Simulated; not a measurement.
A series of calculations on MgSc

## 1. Relaxation

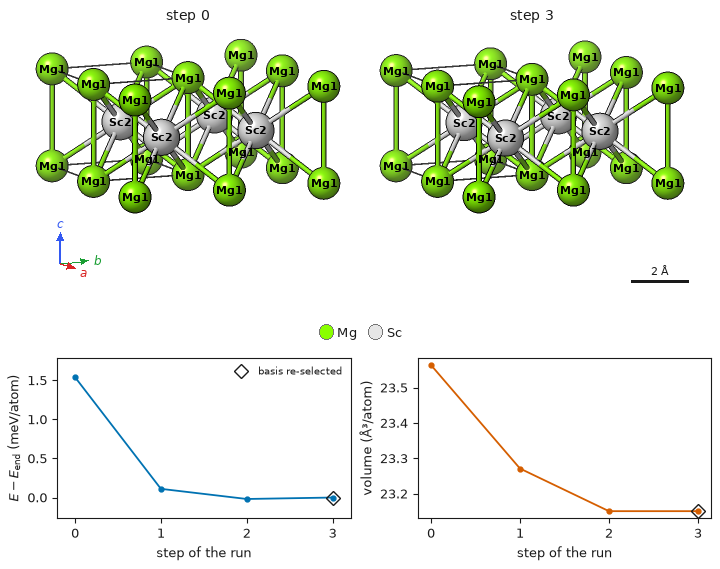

First and last geometry of a relaxation of crystalline MgSc (set up in P4/mmm), with the history of the run. A ball-and-stick model of the cell of the calculation, repeated 2 × 2 × 1 with one cell outlined, seen from a free direction.

Case: biaxial strain in the a-b plane of +3.0 %; c and atoms relaxed.

Method: DFT PBEsol, scalar-relativistic, plane waves, PAW. Set-up: plane-wave cutoff 420 eV; k-point mesh 12 × 12 × 12; occupations gaussian; smearing width 0.1 eV; no spin polarisation; cell relaxed at fixed a, b, gamma; force threshold 0.008 eV/Å; at most 40 steps.

### Did the run converge, and what did it change?

It converged. The atoms keep their places relative to the cell (all moves are under 0.005 Å). Cell: a = b unchanged at 3.670 Å, c 3.499 → 3.438 Å (−1.8 %). Volume −1.8 %. Near-neighbour distances that change, for instance: Sc2–Sc2 3.499 → 3.438 Å, Mg1–Mg1 3.499 → 3.438 Å, Mg1–Sc2 3.130 → 3.113 Å. The space group stays P4/mmm (No. 123). After 2 accepted moves (3 points after the start) the energy has fallen by 1.5 meV per atom. All forces vanish by symmetry, so only the cell relaxes. The pressure goes from −1.94 to −1.11 GPa. The SCF was repeated once at an unchanged geometry on a basis and grid sized afresh for the cell, which shifted the energy by less than 0.05 meV per atom at most. The run took about 40 core-seconds on a shared host.

```csv
step,"E − E(0), meV/atom","pressure, GPa","volume, Å³/atom",note
0,0.00,-1.94,23.564,
1,-1.43,-1.36,23.271,
2,-1.56,-1.11,23.151,
3,-1.54,-1.11,23.151,"same geometry, new basis"
```

## 2. Relaxation

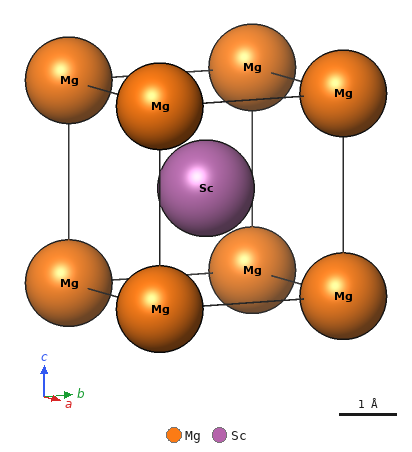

This is the input geometry for a relaxation of a crystal of MgSc (set up in Pm-3m). The picture is a spheres-only view of the cell of the calculation, seen from a free direction.

These are results of an electronic-structure code, DFT PBEsol, scalar-relativistic, plane waves, PAW, not measurements.

Input file:
```yaml
crystal:
  lattice:
    - [3.59645124, 0.0, 0.0]
    - [0.0, 3.59645124, 0.0]
    - [0.0, 0.0, 3.59645124]
  atoms:
    - { symbol: Mg, position: [0.0, 0.0, 0.0] }
    - { symbol: Sc, position: [0.5, 0.5, 0.5] }
basis:
  ecutwfc: 420
kpoints:
  mp_grid: { grid: [12, 12, 12] }
hamiltonian:
  xc: pbesol
scf:
  occupations: { method: gaussian, width: 0.1 }
output:
  forces: true
  stress: true
  eigenvalues: true
relax:
  adjacent_minimum: "off"
  f_tol: 0.005
  max_steps: 80
  cell: { stress_tol: 0.05 }
```

### Predict the outcome.

No atom moves by more than 0.005 Å relative to the cell. Cell: a = b = c 3.596 → 3.563 Å (−0.9 %). Volume −2.8 %. Near-neighbour distances that change, for instance: Mg1–Sc2 3.115 → 3.086 Å. The energy falls by 2.8 meV per atom in 2 accepted moves (3 points after the start). All forces vanish by symmetry, so only the cell relaxes. Pressure: −1.38 GPa at the start and −0.01 GPa at the end. At 1 point the geometry stayed and the basis and grid were re-selected for the new cell (energy shift of less than 0.05 meV per atom at most each time).

After the run, drawn alike:

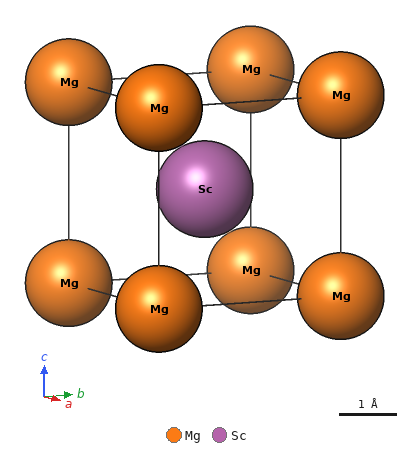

## 3. A change

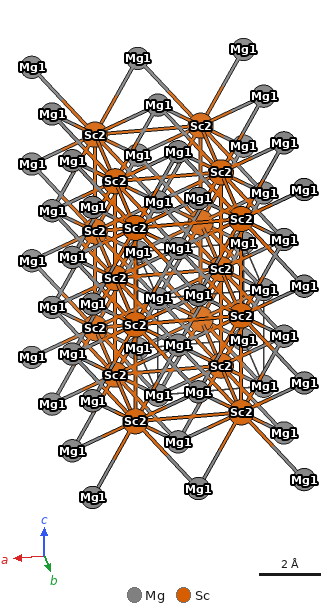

Reference structure: a crystal of MgSc (set up in Pm-3m). The picture is a ball-and-stick view of the cell of the calculation, repeated 2 × 3 × 3 with one cell outlined, seen from a free direction.

Level of theory: DFT PBEsol, scalar-relativistic, plane waves, PAW. Set-up: plane-wave cutoff 420 eV; k-point mesh 12 × 12 × 12; occupations gaussian; smearing width 0.1 eV; no spin polarisation.

Now this is done to it. Biaxial strain in the a–b plane, −2.0 %, is applied. The c axis and the atoms are relaxed.

Input
```yaml
crystal:
  lattice:
    - [3.4918599422, 0.0, 0.0]
    - [0.0, 3.4918599422, 0.0]
    - [0.0, 0.0, 3.6058798587]
  atoms:
    - { symbol: Mg, position: [0.0, 0.0, 0.0] }
    - { symbol: Sc, position: [0.5, 0.5, 0.5] }
basis:
  ecutwfc: 420
kpoints:
  mp_grid: { grid: [12, 12, 12] }
hamiltonian:
  xc: pbesol
scf:
  occupations: { method: gaussian, width: 0.1 }
output:
  forces: true
  stress: true
  eigenvalues: true
relax:
  adjacent_minimum: "off"
  f_tol: 0.008
  max_steps: 40
  cell: { stress_tol: 0.05, fix: [a, b, gamma] }
```

Predict the response.

Answer. Energy change: +2.1 meV per atom. Pressure: 0.0 GPa before, 0.5 GPa after. The principal stresses (compression positive) are 0.0 GPa along c and 0.8 GPa across it. Cell: a = b 3.563 → 3.492 Å (−2.0 %), c 3.563 → 3.672 Å (+3.0 %). Volume −1.0 %. No atom moves by more than 0.005 Å relative to the cell. Among the bonded contacts that change: Sc–Sc 3.563 → 3.492 to 3.672 Å, Mg–Sc 3.086 → 3.077 Å. The space group (tolerance 0.01 Å) goes from Pm-3m (No. 221) to P4/mmm (No. 123).

The changed structure in the same view:

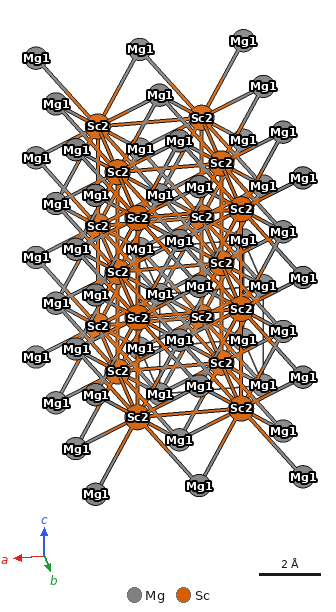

## 4. Series

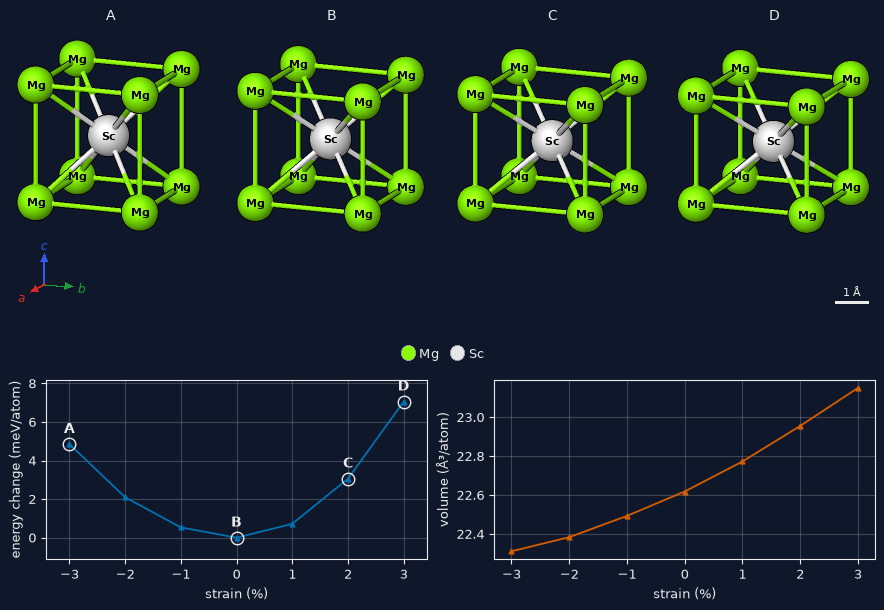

Members of a series of calculations on a crystal of MgSc (set up in Pm-3m), marked on the first curve. Style: ball-and-stick. Shown: the cell of the calculation, slightly off an axis.

Level of theory: DFT PBEsol, scalar-relativistic, plane waves, PAW. (plane-wave cutoff 420 eV; k-point mesh 12 × 12 × 12; occupations gaussian; smearing width 0.1 eV; no spin polarisation)

> Which kind of strain is it, and how does the structure respond?

Biaxial strain in the a–b plane, c and atoms relaxed. A (strain −3.0 %): energy change 4.9 meV/atom, volume 22.31 Å³ per atom. B (strain 0.0 %): energy change 0.0 meV/atom, volume 22.62 Å³ per atom. C (strain 2.0 %): energy change 3.1 meV/atom, volume 22.96 Å³ per atom. D (strain 3.0 %): energy change 7.1 meV/atom, volume 23.15 Å³ per atom. The rest compares A with D. The drawn cell changes as follows: a = b 3.456 → 3.670 Å (+6.2 %), c 3.735 → 3.438 Å (−8.0 %); the volume changes by +3.8 %. Near-neighbour distances before and after: Mg–Mg 3.735 → 3.438 Å, Sc–Sc 3.735 → 3.438 Å, Mg–Mg 3.456 → 3.670 Å.
